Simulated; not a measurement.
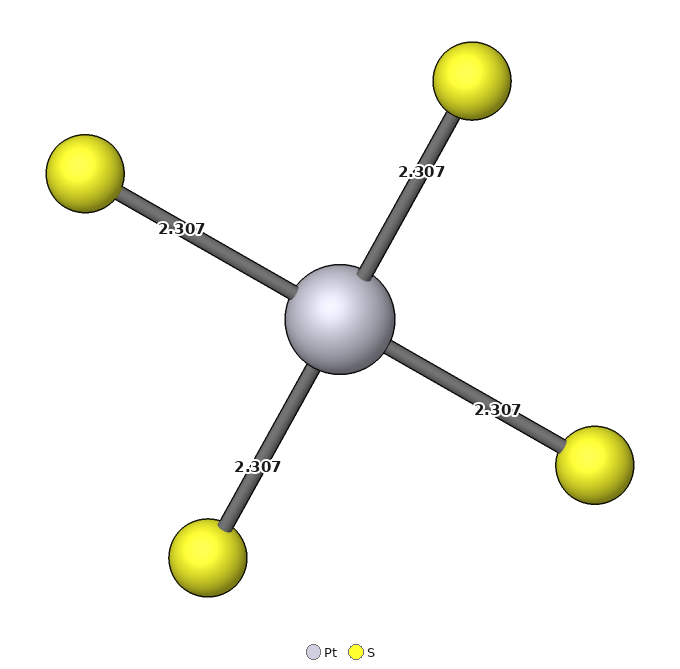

The surroundings of site Pt1 (at 0.500, 0.000, 0.500) in PtS (P4_2/mmc), with bond lengths in Å.

Source of the atomic positions: the geometry relaxed with DFT, PBEsol, plane waves, PAW.

```
CELL_PARAMETERS angstrom
3.47785 0.00000 0.00000
0.00000 3.47785 0.00000
0.00000 0.00000 6.06341
ATOMIC_POSITIONS crystal
Pt 0.50000 0.00000 0.50000
Pt 0.00000 0.50000 0.00000
S 0.00000 0.00000 0.75000
S 0.00000 0.00000 0.25000
```

Bond valence s = exp((R0 − d)/b), R0 fitted to published crystal structures with b = 0.37 Å; R0 in Å: Pt2+–S 2.104.

Calculate the bond-valence sum of Pt1 from the bonds drawn.

Answer. 4 × 0.578 = 2.31 v.u., against a formal valence of 2: overbonded (bonds short for this ion) by 0.31.

And over the whole structure?

Answer.
```
site              x, y, z  formal valence  bond-valence sum  difference
 Pt1  0.500, 0.000, 0.500              +2              2.34        0.34
  S1  0.000, 0.000, 0.750              −2              2.34        0.34
```

These sums include all anions within 5 Å. The global instability index (root mean square of the differences over all atoms) is 0.34 v.u.: above 0.2, which by the usual rule of thumb marks a strained structure, or a parameter that doesn't suit the bond.

Time and hardware: the PBEsol relaxation behind this (4 atoms in its input) took 4.3 s on 2 threads of AMD EPYC 7R13 (Zen 3), with a peak memory of 0.52 GiB. The command was `dft run input.yaml --threads 2 --pin off --max-ram 29491MiB --backend cpu --events-out ev --progress --plain --runs-dir out`. The host was shared, and the program was a development build.
